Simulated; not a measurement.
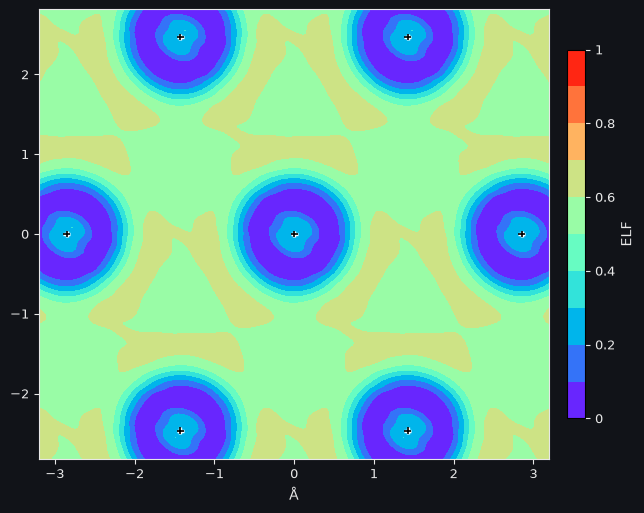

The ELF on a plane through atoms (crosses mark nuclei in the plane).

Computed with DFT PBEsol, scalar-relativistic, plane waves, PAW.

Candidates:
A. ZnO, a = 4.55 Å, b = 4.55 Å, c = 4.55 Å, α = 90.00°, β = 90.00°, γ = 90.00°. Space group F-43m.
B. Al, a = 2.85 Å, b = 2.85 Å, c = 4.64 Å, α = 90.00°, β = 90.00°, γ = 120.00°. Space group P6₃/mmc; a generated structure, not necessarily the stable one.
C. CaS, a = 5.63 Å, b = 5.63 Å, c = 5.63 Å, α = 90.00°, β = 90.00°, γ = 90.00°. Space group Fm-3m.

> Which candidate gave the map?

Candidate B: Al on the (001) plane of the conventional cell, which holds Al. Al–Al (2.85 Å): the ELF peaks at about 0.65 between the atoms.

Cost: 3 timed runs behind this (PBEsol cell relaxation; inputs of 2 atoms) needed 3 to 16 s of wall time each, on 2 to 4 threads of Arm Neoverse V1. The hosts were shared, so the times are rough. The program was a development build.
